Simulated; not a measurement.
System: LiPb.

```yaml
crystal:
  lattice:
    - [2.49350, -1.43962, -2.06267]
    - [-2.49350, -1.43962, -2.06267]
    - [0.00000, 2.87925, -2.06267]
  atoms:
    - { symbol: Li, position: [0.50000, 0.50000, 0.50000] }
    - { symbol: Pb, position: [0.01109, 0.06898, 0.98991] }
```

Space group P1; changed on purpose from its base cell (all Pb atoms moved -0.250 Å, as atom 2 along Cartesian [1 1 1]); not relaxed (largest force 0.4 eV/Å); computed without spin polarisation.

Level of theory: DFT PBEsol, scalar-relativistic, plane waves, PAW.

Q: Predict the valence pseudo-density and electron localisation function between the atoms.

A: Li–Pb (2.88 Å): ρ is about 0.18 e/Å³ halfway; the ELF is about 0.40 at the midpoint.
Li–Pb (3.17 Å): ρ is about 0.12 e/Å³ halfway; the ELF is about 0.35 at the midpoint.
Li–Pb (3.25 Å): ρ at the midpoint is about 0.11 e/Å³, with its minimum of 0.05 e/Å³ about 1.0 Å from Li; the ELF is about 0.35 at the midpoint.

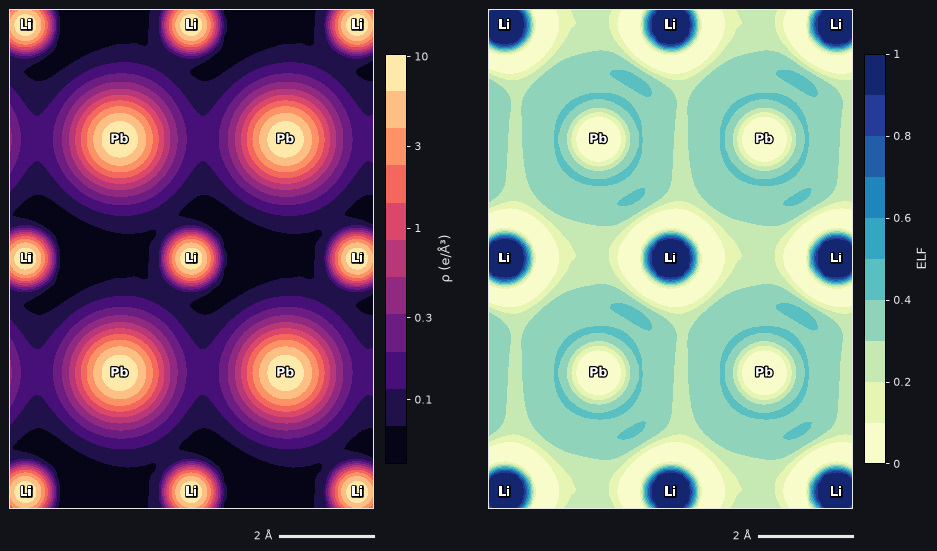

Computed valence pseudo-density and electron localisation function on the (101) plane of the conventional cell, in this order. 

Cost: the PBEsol single point behind this (2 atoms in its input) took 1.8 min on one thread of Arm Neoverse N1, with a peak memory of 0.79 GiB. Launch command: `dft run input.yaml --threads 1 --pin off --max-ram 2560MiB --backend cpu --events-out ev --progress --plain --runs-dir out`. The host was shared, so the time is rough. The program was a development build.
